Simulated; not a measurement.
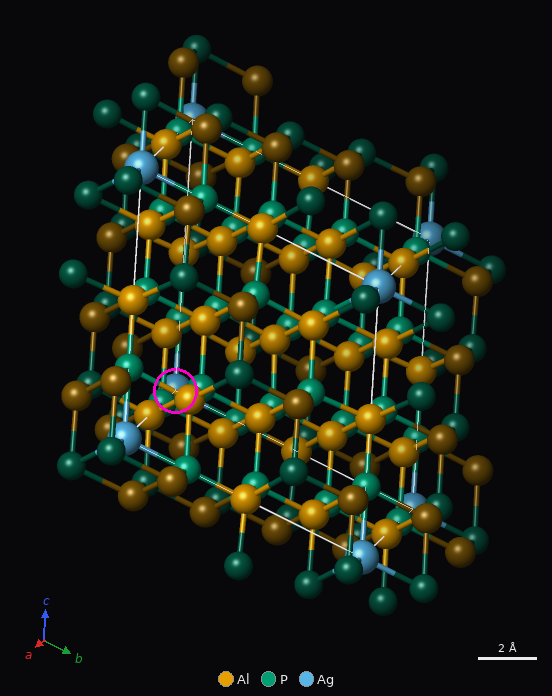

An orthographic ball-and-stick view of the structure, slightly off an axis. Atoms at the boundary of the simulation cell (the box) are drawn once for each face, edge or corner they touch. Neighbours across the faces are drawn wherever a bond reaches them, in fainter colours.

The composition is Al16AgP16.

**Which atoms are bonded to Al?**

Four P in a tetrahedral arrangement at about 2.3 to 2.4 Å. Some metal-metal contacts may not be counted.

**How do the bonded atoms link up through the crystal?**

The bonds build a three-dimensional framework.

Its origin is a structure listed in the Materials Project, repeated into a supercell with a point defect put in. Later steps of the study changed the cell or its atoms. It was the input of a calculation with the program.

Run time: a run of the PBEsol path search behind this (33 atoms in its input) needed 6.6 min of wall time on 4 threads of Arm Neoverse V2, with a peak memory of 2.5 GiB. The host was shared, and the program was a development build.
